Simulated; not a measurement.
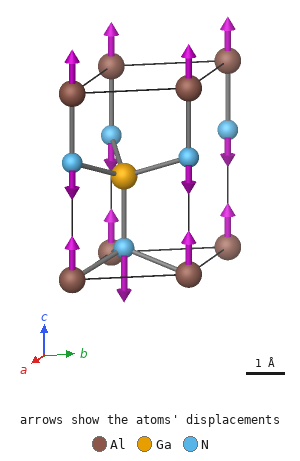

One vibrational mode of solid AlGaN₂ at the zone centre. The purple arrows are the displacements of the atoms (eigenvector over the root of the mass), of arbitrary overall length and sign. A ball-and-stick model of the cell of the calculation, seen slightly off an axis.

Theory: DFT r2SCAN, scalar-relativistic, plane waves, PAW.

The input:
```yaml
crystal:
  lattice:
    - [3.1433640897, 0.0, 0.0]
    - [-1.5716820448, 2.722233155, 0.0]
    - [0.0, 0.0, 5.0930501114]
  atoms:
    - { symbol: Al, position: [0.0, 0.0, 0.9993125558] }
    - { symbol: Ga, position: [0.6666666667, 0.3333333333, 0.4973012056] }
    - { symbol: "N", position: [0.6666666667, 0.3333333333, 0.1122040998] }
    - { symbol: "N", position: [0.0, 0.0, 0.6275821487] }
basis:
  ecutwfc: 500
kpoints:
  mp_grid: { grid: [12, 12, 6] }
hamiltonian:
  xc: r2scan
scf:
  occupations: { method: gaussian, width: 0.05 }
output:
  eigenvalues: true
phonons:
  method: fd
  supercell: [1, 1, 1]
  amplitude: 0.02
  eigenvectors: true
  dielectric: false
```

Run as
```bash
dft run input.yaml --threads 2 --pin off --max-ram 5120MiB --backend cpu --events-out ev --progress --plain --runs-dir out
```

Frequencies are those without the non-analytic (LO–TO) term.

**Describe the mode and give its frequency.**

This is the A₁ mode at 75.1 meV, optical level 4 of 6, counted from below, infrared- and Raman-active by symmetry. The Ga atoms hardly move; the N (1c) and N (1a) sublattices move against the Al sublattice, along c; it stretches short Al–N bonds (1.89 Å); the kinetic energy is shared as N 58 %, Al 42 %.

Run time: a run of the r2SCAN phonon calculation behind this took 72 s of wall time on 2 threads of Intel Xeon 6975P-C (Granite Rapids), with a peak memory of 0.96 GiB. The host was shared, and the program was a development build.
